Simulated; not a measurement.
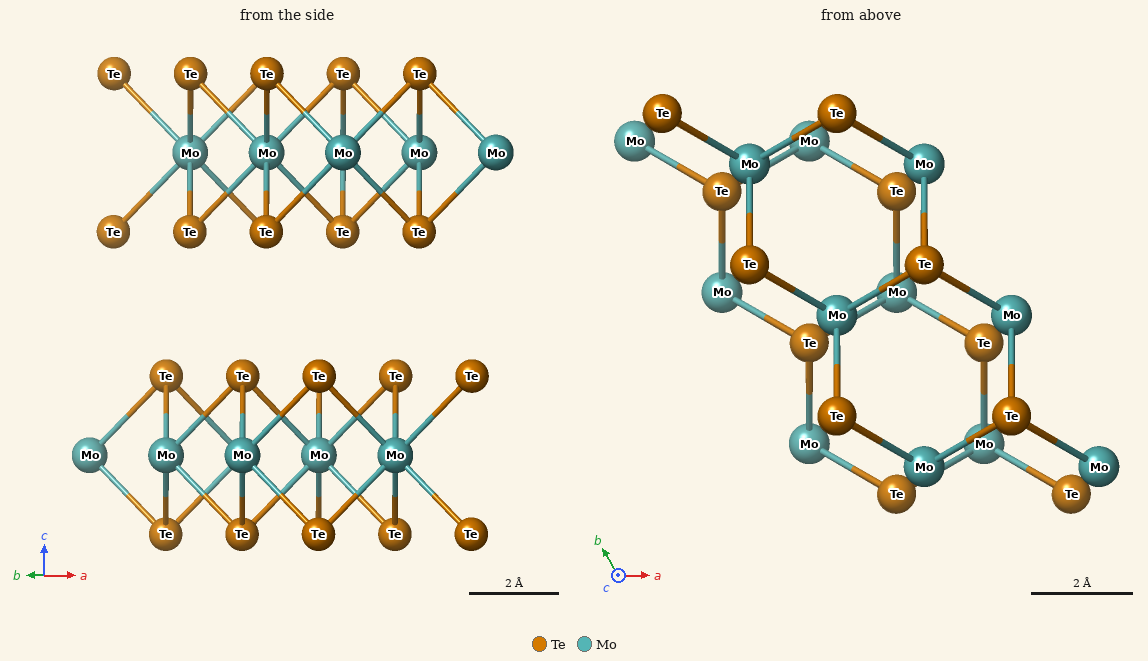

A ball-and-stick picture of a periodic slab, seen from the side and from above. The surface normal points up in side views; the vacuum is left out. 2×3 cells are drawn in the plane, with atoms at the edges repeated.

The cell holds 4 Te, 2 Mo.

### Are the two faces alike, and what ends them?

The top face ends in Te, the bottom face in Te. The two faces are alike.

### How far does the slab extend along the normal?

About 10 Å from the lowest to the highest atom.

### Count the planes and say what each contains, starting at the top.

Six planes: Te / Mo / Te / Te / Mo / Te.

The structure comes from a structure listed in the Materials Project. The cell was then strained or its atoms displaced on purpose. It was run through an electronic-structure code as a DFT input.

Run time: the LDA single point behind this (6 atoms in its input) took 47 s of wall time on 2 threads of AMD EPYC 7R43 (Zen 3), with a peak memory of 1.5 GiB. The host was shared, and the program was a development build.
